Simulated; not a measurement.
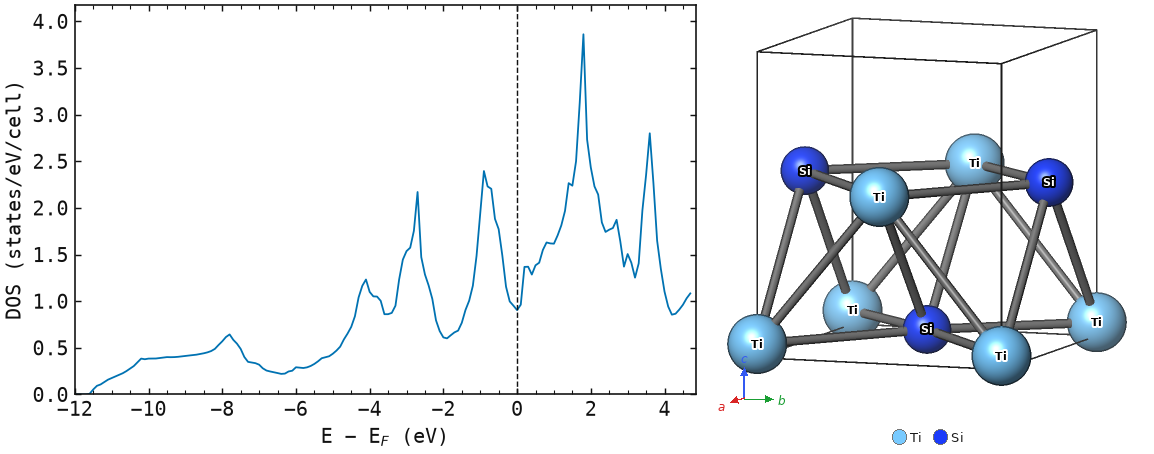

Density of states, beside the structure. Energies are counted from the Fermi level.

Calculation on TiSi, space group Amm2, 2 atoms in the primitive cell; a = 3.80 Å, b = 2.80 Å, c = 2.80 Å, α = 80.36°, β = 90.00°, γ = 90.00°.

Computed with an electronic-structure code: PBEsol, built-in PAW, no spin polarisation, no spin-orbit coupling, 6×8×8 k mesh in the self-consistent step, 420 eV cutoff, Fermi-Dirac smearing of 0.05 eV.

> What is the density of states at the Fermi level?

It is a metal. The density of states at the Fermi level is about 1 per eV and cell (mean within 0.25 eV), or 0.52 per atom.

The density of states comes from the program's own step for it, whose mesh and broadening can differ from those of the self-consistent step. The PAW data sets were made with another functional. The k mesh is thin for a metal, so its Fermi level is uncertain. The cell is at −4 GPa in this functional. The cell comes from a database of computed structures, and whether it is the stable form of this composition wasn't checked. The k mesh is thin for a density of states, so fine features aren't converged.

Cost: the run behind this (2 atoms in its input) took 4 s of wall time on 2 threads of Arm Neoverse V1, with a peak memory of 0.33 GiB. Command: `dft run input.yaml --threads 2 --pin off --max-ram 5632MiB --backend cpu --events-out ev --progress --plain --runs-dir out`. The host was shared, so the time is rough. The program was a development build.
